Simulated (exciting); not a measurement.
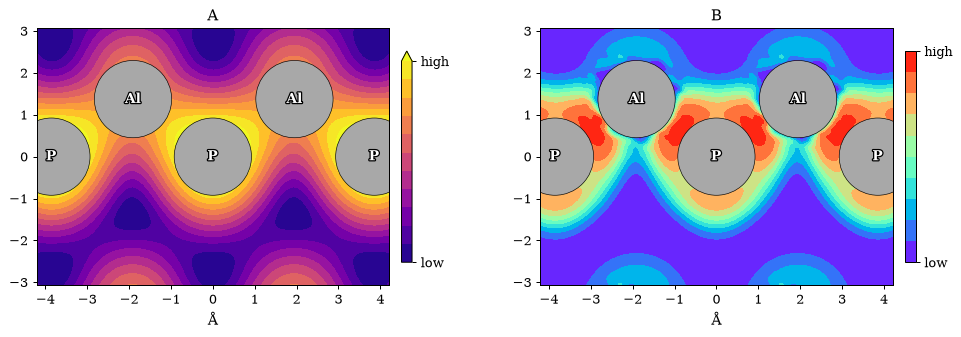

AlP: 2 fields on the (011̄) plane of the conventional cell, with unlabelled colour scales. Grey discs cover the atomic cores.

Space group P1; not relaxed (largest force 0.7 eV/Å).

Theory: Kohn-Sham DFT of a periodic cell, PBE, all-electron LAPW+lo, shipped species files in exciting sodium.

> Match the panels to the quantities (electron density and electron localisation function).

Panel A: electron density. Panel B: electron localisation function. From the grid: Al–P (2.35 Å): the density is about 0.53 e/Å³ at the midpoint; the ELF peaks at about 0.95 between the atoms: localised, covalent bonding. Al–P (2.38 Å): the density is about 0.51 e/Å³ at the midpoint; the ELF peaks at about 0.95 between the atoms: a shared electron pair.

Time and hardware: the PBE single point behind this (2 atoms in its input) took 8.7 min of wall time on one thread of Arm Neoverse V2. Command: `OMP_NUM_THREADS=1 exciting_smp`. The host was shared, so the time is rough.
